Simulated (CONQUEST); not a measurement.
**Energy of HfB$_{2}$ along an even scaling of the cell**

System: HfB$_{2}$ (P6/mmm, 6 atoms in the cell).
Method: Kohn-Sham DFT of a periodic cell, PBE, PseudoDojo NC PBE, no spin polarisation (CONQUEST 1.3).

The 7 runs differ only in the geometry, by an even scaling of the cell at fixed fractional positions. The structure derives from an entry of the Crystallography Open Database.

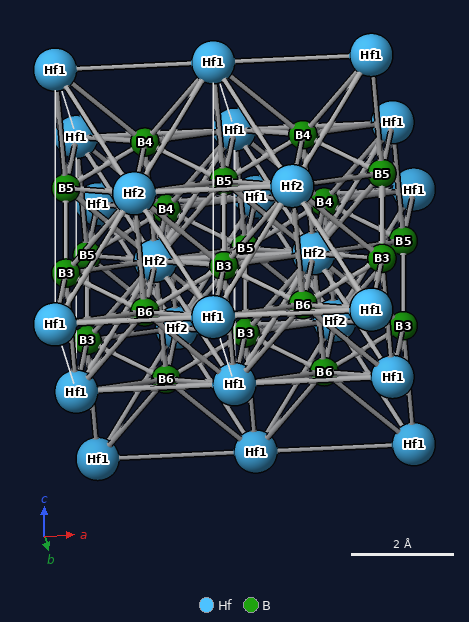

Figure 1. The structure of run 4 (ball-and-stick view of the cell of the calculation, repeated 2 × 2 × 1, seen at an oblique angle; atoms are numbered from 1 in the order of the input).

**Input of run 4**
```
IO.Title HfB2
IO.Coordinates coords.dat
IO.FractionalAtomicCoords T
IO.Iprint 2
IO.Iprint_init 1
General.NumberOfSpecies 2
General.PseudopotentialType hamann
AtomMove.TypeOfRun static
AtomMove.FullStress T
Grid.PointsAlongX 32
Grid.PointsAlongY 36
Grid.PointsAlongZ 60
DM.SolutionMethod diagon
Diag.MPMesh T
Diag.GammaCentred T
Diag.MPMeshX 9
Diag.MPMeshY 8
Diag.MPMeshZ 5
Diag.kT 0.00183747
minE.SCTolerance 1e-6
SC.MaxIters 100
IO.AtomChargeOutput T
%block ChemicalSpeciesLabel
1 178.490 Hf
2 10.810 B
%endblock
```

Command:
```bash
OMP_NUM_THREADS=1 Conquest
```

Lattice vectors (Å) and fractional positions of run 4:
```
   3.140000    0.000000    0.000000
   0.000000    3.480000    0.000000
   0.000000    0.000000    5.438640
Hf  0.000000  0.000000  0.000000
Hf  0.500000  0.000000  0.500000
B   0.000000  0.500000  0.333333
B   0.500000  0.500000  0.833333
B   0.000000  0.500000  0.666667
B   0.500000  0.500000  0.166667
```

Run 5 has the same physical settings and fractional positions; its lattice vectors (Å) are:
```
   3.160795    0.000000    0.000000
   0.000000    3.503047    0.000000
   0.000000    0.000000    5.474658
```

**Results, with one run withheld**

```csv
run,volume per atom (Å³),"free energy per atom, from the lowest run given (meV)",pressure (GPa)
1,9.311,42.53,21.09
2,9.509,20.69,14.39
3,9.707,6.73,8.37
4,9.905,0.00,2.53
5,10.103,?,?
6,10.301,6.17,−7.13
7,10.499,17.65,−11.30
```

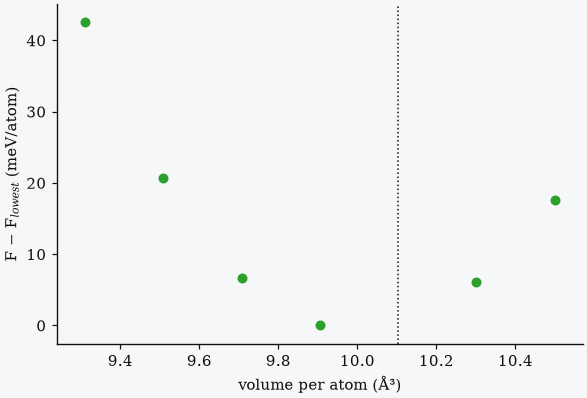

Figure 2. Free energy per atom of the runs given; the dotted line marks run 5.

Fit the runs given and predict run 5.

A cubic polynomial in V^(−2/3) (the Birch–Murnaghan form), fitted to the 6 runs given, misses them by at most 0.07 meV per atom. With x = V^(−2/3) − 0.21752 Å⁻², it reads F = 1.0461 + 1664.9 x + 3.9004e+05 x² − 3.4532e+05 x³ (meV per atom). At run 5 it gives 0.06 meV per atom, and the run itself gives 0.10. The slope of the fit gives a pressure −dF/dV of −2.52 GPa there, and the run prints −2.75 GPa. The two needn't agree exactly: the fit is approximate, and the printed stress is taken on a finite basis. The fit has its minimum at 10.004 Å³ per atom, where V d²F/dV² gives 259 GPa. Cell shape and fractional positions are held, so this is the stiffness under even scaling; the relaxed bulk modulus wasn't computed.

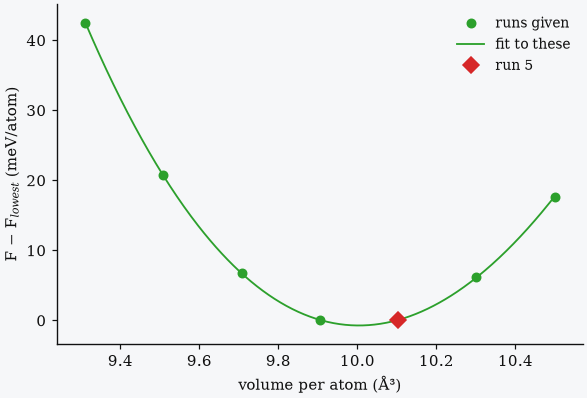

Figure 3. The fit and the withheld run.

**Some lines of the output (run 5)**
```
[...]
          DFT Total Energy                 :      -124.758837847152208 Ha
          Free Energy (E-TS)               :      -124.772107609829746 Ha
          DFT Total Energy                 :      -124.771615272639636 Ha
          Free Energy (E-TS)               :      -124.771993450286587 Ha
          DFT Total Energy                 :      -124.771721012975078 Ha
          Free Energy (E-TS)               :      -124.771961332378837 Ha
          DFT Total Energy                 :      -124.771764786942526 Ha
          Free Energy (E-TS)               :      -124.771960128367397 Ha
          DFT Total Energy                 :      -124.771766646948294 Ha
          Free Energy (E-TS)               :      -124.771960206829718 Ha
          DFT Total Energy                 :      -124.771766729041929 Ha
      | Free Energy as E-TS      =      -124.771960206829718 Ha
      |* DFT total energy        =      -124.771766729041929 Ha
    force: Average pressure:     -2.74704689 GPa
```

Notes: Spin–orbit coupling is left out, which matters for Hf. With a small basis of atomic orbitals these values can differ much from converged plane-wave results.

Run times: 7 timed runs behind this (PBE equation of state) took 4.7 to 5.8 min of wall time each (median 5.6 min), on one thread of Intel Xeon at 2.8 GHz (Skylake/Cascade Lake). The hosts were shared, so the times are rough.
